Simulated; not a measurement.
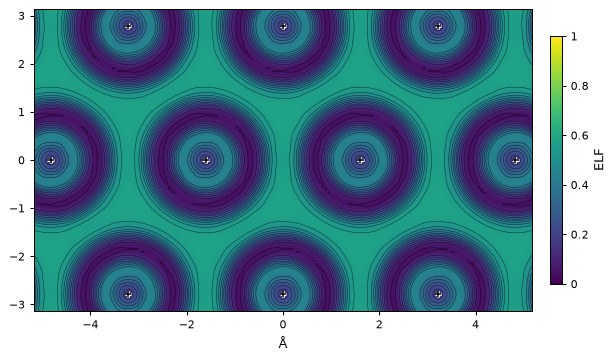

The electron localisation function on a plane through atoms (crosses mark nuclei in the plane).

The calculation used Kohn-Sham DFT of a periodic cell, PBEsol, built-in PAW.

Candidates:
A. Mg, a = 3.22 Å, b = 3.22 Å, c = 10.45 Å, α = 90.00°, β = 90.00°, γ = 120.00°. Space group P6₃/mmc; a cell that goes back to a database of computed crystals (as listed there, or changed since), not necessarily the ambient phase.
B. ZnCu, a = 2.96 Å, b = 2.96 Å, c = 2.96 Å, α = 90.00°, β = 90.00°, γ = 90.00°. Space group Pm-3m; computed pressure about −7 GPa in this cell.

Which system is this?

Answer. Candidate A: Mg on the (001) plane of the conventional cell, which holds Mg. Mg–Mg (3.22 Å): the ELF reaches about 0.55 near the midpoint.

Of two timed runs behind this (PBEsol single point; inputs of 2 to 4 atoms), the shorter took 0.81 s of wall time and the longer 1.9 s, on 2 threads of Arm Neoverse V1 or Arm Neoverse V2. The hosts were shared with other jobs. The program was a development build.
